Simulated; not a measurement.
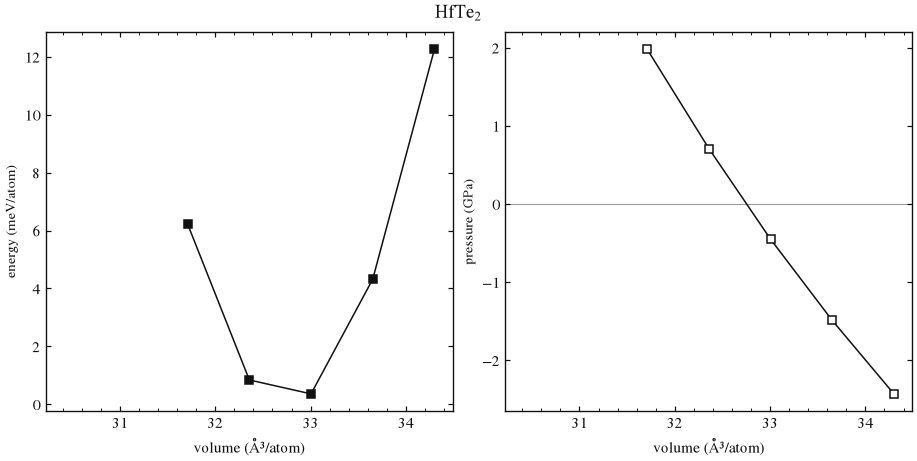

The figure shows the energy and pressure against volume for HfTe₂, space group P-3m1 (No. 164).

Cell as given: a = 3.992 Å, b = 3.992 Å, c = 7.032 Å, α = 90.00°, β = 90.00°, γ = 120.00°; 3 atoms.

Calculation: plane-wave DFT, no spin polarisation; energies at scaled volumes of the given cell, shape and fractions fixed, counted from the fit's minimum, third-order Birch-Murnaghan fit. Level: PBE.

k mesh 8×8×4; occupations Fermi–Dirac; smearing width 0.05 eV; potentials built-in PAW large core; wave cutoff 420 eV; density cutoff 1680 eV.

The points at volume 30.42 Å³/atom and 31.06 Å³/atom are left out of the plot. What values does the calculation give there?

| volume (Å³/atom) | energy (meV/atom) | pressure (GPa) |
| --- | --- | --- |
| 30.42 | 33.79 | 4.94 |
| 31.06 | 17.03 | 3.39 |

Note: the atomic fractions, and in a volume scan the shape, are frozen while scaling, which makes layered, chain and framework solids too stiff.

Run time: the PBE equation of state behind this (3 atoms in its input) needed 22 s on 2 threads of Arm Neoverse V1. The host was shared with other jobs. The program was a development build.
